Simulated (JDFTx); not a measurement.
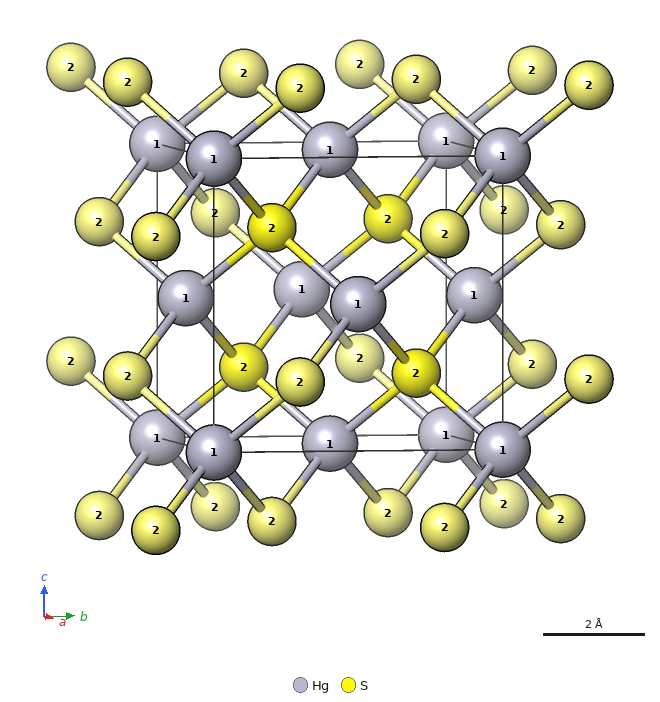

*The input geometry (ball-and-stick view of the cell 4 times as large as that of the calculation, set on its symmetry axes, seen at an oblique angle; neighbours outside the cell are drawn fainter; atoms are numbered from 1 in the order of the input).*

Near neighbours in the crystal (not all of them lie inside the picture): Hg has 4 S at 2.53 Å; S has 4 Hg at 2.53 Å.

## Electronic-structure run, with input and output: HgS

System: HgS (2 atoms in the cell).
Method: Kohn-Sham DFT of a periodic cell, PBEsol, PseudoDojo-SR-PBEsol-0.4.1-standard, no spin polarisation (JDFTx 1.7.0 (patched build)).

The structure derives from an entry of the Crystallography Open Database.

## Input file
```
lattice Face-Centered Cubic 11.0581103635
coords-type Lattice
ion Hg     0.0000000000     0.0000000000     0.0000000000 1
ion S      0.7500000000     0.7500000000     0.7500000000 1

ion-species pseudo/Hg.upf
ion-species pseudo/S.upf
elec-cutoff 33 264
elec-ex-corr gga-PBEsol
elec-smearing Fermi 0.0018374661
elec-n-bands 19
electronic-minimize nIterations 30 energyDiffThreshold 1e-06
davidson-band-ratio 1.3
forces-output-coords Cartesian
include path.kpoints
symmetries none
fix-electron-density run.$VAR

dump-name bands.$VAR
dump End Ecomponents EigStats BandEigs Kpoints Forces
```

## File path.kpoints
```
kpoint +0.0000000000 +0.0000000000 +0.0000000000 0.020000000000
kpoint +0.0714285714 +0.0000000000 +0.0714285714 0.020000000000
kpoint +0.1428571429 +0.0000000000 +0.1428571429 0.020000000000
kpoint +0.2142857143 +0.0000000000 +0.2142857143 0.020000000000
kpoint +0.2857142857 +0.0000000000 +0.2857142857 0.020000000000
kpoint +0.3571428571 +0.0000000000 +0.3571428571 0.020000000000
kpoint +0.4285714286 +0.0000000000 +0.4285714286 0.020000000000
kpoint +0.5000000000 +0.0000000000 +0.5000000000 0.020000000000
kpoint +0.5000000000 +0.0833333333 +0.5833333333 0.020000000000
kpoint +0.5000000000 +0.1666666667 +0.6666666667 0.020000000000
kpoint +0.5000000000 +0.2500000000 +0.7500000000 0.020000000000
kpoint +0.4375000000 +0.3125000000 +0.7500000000 0.020000000000
kpoint +0.3750000000 +0.3750000000 +0.7500000000 0.020000000000
kpoint +0.3281250000 +0.3281250000 +0.6562500000 0.020000000000
kpoint +0.2812500000 +0.2812500000 +0.5625000000 0.020000000000
kpoint +0.2343750000 +0.2343750000 +0.4687500000 0.020000000000
kpoint +0.1875000000 +0.1875000000 +0.3750000000 0.020000000000
kpoint +0.1406250000 +0.1406250000 +0.2812500000 0.020000000000
kpoint +0.0937500000 +0.0937500000 +0.1875000000 0.020000000000
kpoint +0.0468750000 +0.0468750000 +0.0937500000 0.020000000000
kpoint +0.0000000000 +0.0000000000 +0.0000000000 0.020000000000
kpoint +0.0833333333 +0.0833333333 +0.0833333333 0.020000000000
kpoint +0.1666666667 +0.1666666667 +0.1666666667 0.020000000000
kpoint +0.2500000000 +0.2500000000 +0.2500000000 0.020000000000
kpoint +0.3333333333 +0.3333333333 +0.3333333333 0.020000000000
kpoint +0.4166666667 +0.4166666667 +0.4166666667 0.020000000000
kpoint +0.5000000000 +0.5000000000 +0.5000000000 0.020000000000
kpoint +0.5250000000 +0.4500000000 +0.5250000000 0.020000000000
kpoint +0.5500000000 +0.4000000000 +0.5500000000 0.020000000000
kpoint +0.5750000000 +0.3500000000 +0.5750000000 0.020000000000
kpoint +0.6000000000 +0.3000000000 +0.6000000000 0.020000000000
kpoint +0.6250000000 +0.2500000000 +0.6250000000 0.020000000000
kpoint +0.5625000000 +0.2500000000 +0.6875000000 0.020000000000
kpoint +0.5000000000 +0.2500000000 +0.7500000000 0.020000000000
kpoint +0.5000000000 +0.2916666667 +0.7083333333 0.020000000000
kpoint +0.5000000000 +0.3333333333 +0.6666666667 0.020000000000
kpoint +0.5000000000 +0.3750000000 +0.6250000000 0.020000000000
kpoint +0.5000000000 +0.4166666667 +0.5833333333 0.020000000000
kpoint +0.5000000000 +0.4583333333 +0.5416666667 0.020000000000
kpoint +0.5000000000 +0.5000000000 +0.5000000000 0.020000000000
kpoint +0.4791666667 +0.4791666667 +0.5416666667 0.020000000000
kpoint +0.4583333333 +0.4583333333 +0.5833333333 0.020000000000
kpoint +0.4375000000 +0.4375000000 +0.6250000000 0.020000000000
kpoint +0.4166666667 +0.4166666667 +0.6666666667 0.020000000000
kpoint +0.3958333333 +0.3958333333 +0.7083333333 0.020000000000
kpoint +0.3750000000 +0.3750000000 +0.7500000000 0.020000000000
kpoint +0.6250000000 +0.2500000000 +0.6250000000 0.020000000000
kpoint +0.5833333333 +0.1666666667 +0.5833333333 0.020000000000
kpoint +0.5416666667 +0.0833333333 +0.5416666667 0.020000000000
kpoint +0.5000000000 +0.0000000000 +0.5000000000 0.020000000000
```

Run on 1 thread of Arm Neoverse V2, 24 GiB of memory available, shared host.

Run as:
```bash
jdftx -c 1 -i bands.in -o bands.out
```

## What the program printed
```
*************** JDFTx 1.7.0 (patched build) ***************

Input parsed successfully to the following command list (including defaults):
[... the input with its defaults ...]

---------- Initializing the Grid ----------
R =
[            0      5.52906      5.52906  ]
[      5.52906            0      5.52906  ]
[      5.52906      5.52906            0  ]
unit cell volume = 338.051
G =
[  -0.568197   0.568197   0.568197  ]
[   0.568197  -0.568197   0.568197  ]
[   0.568197   0.568197  -0.568197  ]
Minimum fftbox size, Smin = [  60  60  60  ]
Chosen fftbox size, S = [  60  60  60  ]

---------- Initializing tighter grid for wavefunction operations ----------
R =
[            0      5.52906      5.52906  ]
[      5.52906            0      5.52906  ]
[      5.52906      5.52906            0  ]
unit cell volume = 338.051
G =
[  -0.568197   0.568197   0.568197  ]
[   0.568197  -0.568197   0.568197  ]
[   0.568197   0.568197  -0.568197  ]
Minimum fftbox size, Smin = [  44  44  44  ]
Chosen fftbox size, S = [  48  48  48  ]

---------- Exchange Correlation functional ----------
Initalized PBEsol GGA exchange.
Initalized PBEsol GGA correlation.

---------- Setting up pseudopotentials ----------
Width of ionic core gaussian charges (only for fluid interactions / plotting) set to 0

Reading pseudopotential file 'pseudo/Hg.upf':
  'Hg' pseudopotential, 'PBESOL' functional
  Generated using ONCVPSP code by D. R. Hamann
  20 valence electrons, 4 orbitals, 7 projectors, 1001 radial grid points, with lMax = 3
    5S    l: 0   occupation:  2.0   eigenvalue: -4.345523
    5P    l: 1   occupation:  6.0   eigenvalue: -2.445050
    5D    l: 2   occupation: 10.0   eigenvalue: -0.363070
    6S    l: 0   occupation:  2.0   eigenvalue: -0.252345
  Core radius for overlap checks: 1.57 bohrs.

Reading pseudopotential file 'pseudo/S.upf':
  'S' pseudopotential, 'PBESOL' functional
  Generated using ONCVPSP code by D. R. Hamann
  6 valence electrons, 2 orbitals, 6 projectors, 1001 radial grid points, with lMax = 2
    3S    l: 0   occupation:  2.0   eigenvalue: -0.631879
    3P    l: 1   occupation:  4.0   eigenvalue: -0.256451
  Core radius for overlap checks: 1.58 bohrs.

Initialized 2 species with 2 total atoms.

Folded 50 k-points by 1x1x1 to 50 k-points.

---------- Setting up k-points, bands, fillings ----------
No reducable k-points.
Computing the number of bands and number of electrons
Calculating initial fillings.
nElectrons:  26.000000   nBands: 19   nStates: 50

----- Setting up reduced wavefunction bases (one per k-point) -----
average nbasis = 3064.500 , ideal nbasis = 3060.890

---------- Setting up ewald sum ----------
Optimum gaussian width for ewald sums = 2.511201 bohr.
Real space sum over 1331 unit cells with max indices [  5  5  5  ]
Reciprocal space sum over 2197 terms with max indices [  6  6  6  ]

---------- Allocating electronic variables ----------
Reading n from file 'run.n' ... done
Initializing wave functions:  linear combination of atomic orbitals
Note: number of bands (19) exceeds available atomic orbitals (14)

----------- Band structure minimization -------------
Minimization will be done independently for each quantum number.

---- Minimization of quantum number:     0  [ +0.0000000 +0.0000000 +0.0000000 ]  0.040000000 ----
BandDavidson: Iter:   0  Eband: -0.186625185011410
BandDavidson: Iter:   1  Eband: -0.218147547001785  dEband: -3.152236e-02
BandDavidson: Iter:   2  Eband: -0.226389523949211  dEband: -8.241977e-03
BandDavidson: Iter:   3  Eband: -0.227914190041888  dEband: -1.524666e-03
[... 696 lines of inner loops ...]
BandDavidson: Iter:  10  Eband: -0.226714676797722  dEband: -1.708910e-06
BandDavidson: Iter:  11  Eband: -0.226715388934379  dEband: -7.121367e-07
BandDavidson: Converged (dEband<1.000000e-06)
	FillingsUpdate:  mu: +0.304213901  nElectrons: 26.000000
WARNING: these k-points are no uniform mesh, so that mu and the fillings of partly filled bands are only those of these points: take mu from the calculation that made the density or potential.

Dumping 'bands.eigStats' ...
	eMin: -3.905373 at state 20 ( [ +0.000000 +0.000000 +0.000000 ] spin 0 )
	HOMO: +0.302321 at state 20 ( [ +0.000000 +0.000000 +0.000000 ] spin 0 )
	mu  : +0.304214
	LUMO: +0.318203 at state 19 ( [ +0.046875 +0.046875 +0.093750 ] spin 0 )
	eMax: +0.761381 at state 33 ( [ +0.500000 +0.250000 -0.250000 ] spin 0 )
	HOMO-LUMO gap: +0.015882
	Optical gap  : +0.017039 at state 19 ( [ +0.046875 +0.046875 +0.093750 ] spin 0 )
Done!
```

## Summary

| quantity | value |
| --- | --- |
| outcome | converged |
| space group (tolerance 0.01 Å) | F-43m (216) |
| electrons treated | 26 |
| Fermi energy | 8.283 eV |
| gap on the band path | 0.00 eV |
| wall time | 44 s |
| peak memory | 0.11 GiB |

## Notes

Spin–orbit coupling is left out, which matters for Hg.
